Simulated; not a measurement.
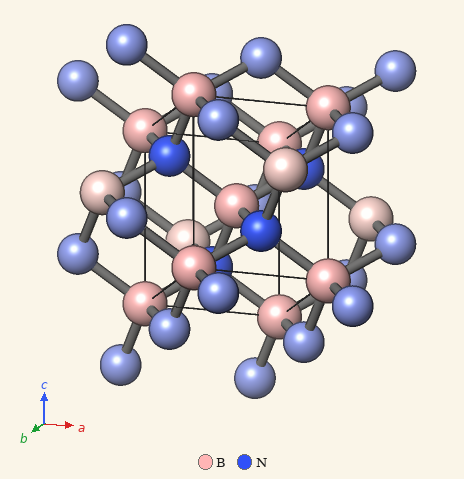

Ball-and-stick drawing of the structure, looking from a general direction. The parallelepiped is the conventional unit cell. Periodic images bonded to atoms of the box are shown as well, in fainter colours.

BN, space group I-4m2 (No. 119), a = 2.77 Å, b = 2.77 Å, c = 3.48 Å, α = 90.00°, β = 90.00°, γ = 90.00°.

Calculation details: unnamed code, DFT PBE, scalar-relativistic, plane waves, PAW; 420 eV cutoff, k-points about 0.24 Å⁻¹ apart, Gaussian smearing of 0.05 eV, no spin polarisation.

**What is the electronic character?**

A semiconductor at this level, with a gap of 2.70 eV on the k-mesh (the true edges may lie between mesh points, so the gap can be somewhat smaller).

**What is the pressure at this volume?**

The computed pressure is -34.4 GPa (stretched: it would shrink). The stress isn't hydrostatic: its largest component is 52.6 GPa in size.

The model was built from a structure listed in the Materials Project. The cell was then strained or its atoms displaced on purpose. It was run through an electronic-structure code as a DFT input.

At this level of theory the run's own cell isn't at rest (stretched, at -34 GPa), so its distances can differ from those at equilibrium, the more so the softer the solid.

The PBE single point behind this (2 atoms in its input) needed 5.9 s of wall time on one thread of Intel Xeon at 2.5 GHz (Skylake/Cascade Lake), with a peak memory of 0.31 GiB. The command was `dft run input.yaml --threads 1 --pin off --max-ram 2560MiB --backend cpu --events-out ev --progress --plain --runs-dir out`. The host was shared, so the time is rough. The program was a development build.
